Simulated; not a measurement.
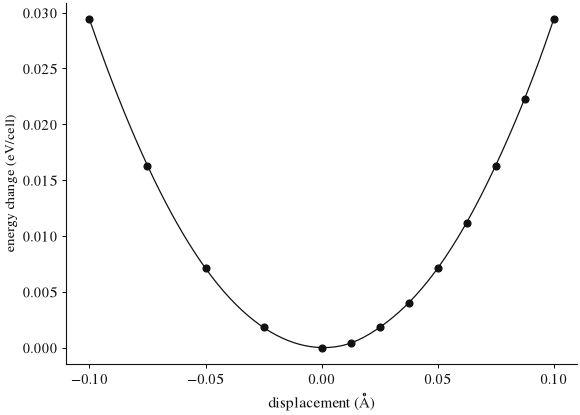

The plot gives the computed energy change against displacement.

Computed with an electronic-structure code: all atoms of one element of a crystal moved along a line, all else fixed, by plane-wave density functional theory with PAW datasets, free energies less that of the undisturbed cell, pressure positive in compression; scalar-relativistic. Level: r2SCAN, no spin polarisation.

For which of these solids was it computed?
A. HfO₂, Fm-3m (No. 225), 10.8 Å³/atom, moved element O, direction [0.0, 1.0, 0.0]
B. SiC, F-43m (No. 216), 10.3 Å³/atom, moved element Si, direction [-0.57735, -0.57735, -0.57735]
C. SiO₂, P4_2/mnm (No. 136), 7.8 Å³/atom, moved element Si, direction [0.0, 0.0, -1.0]

A, HfO₂: energy change from 0.0000 eV/cell to 0.0294 eV/cell. The others give: SiC, energy change from 0.0000 eV/cell to 0.1129 eV/cell; SiO₂, energy change from 0.0000 eV/cell to 0.9662 eV/cell.

Timing: 28 of the runs behind this (r2SCAN single point; inputs of 2 to 6 atoms) took 3.1 to 14 s of wall time each (median 6.2 s), on 1 to 2 threads of various AMD EPYC and Intel Xeon processors. The hosts were shared with other jobs. The program was a development build.
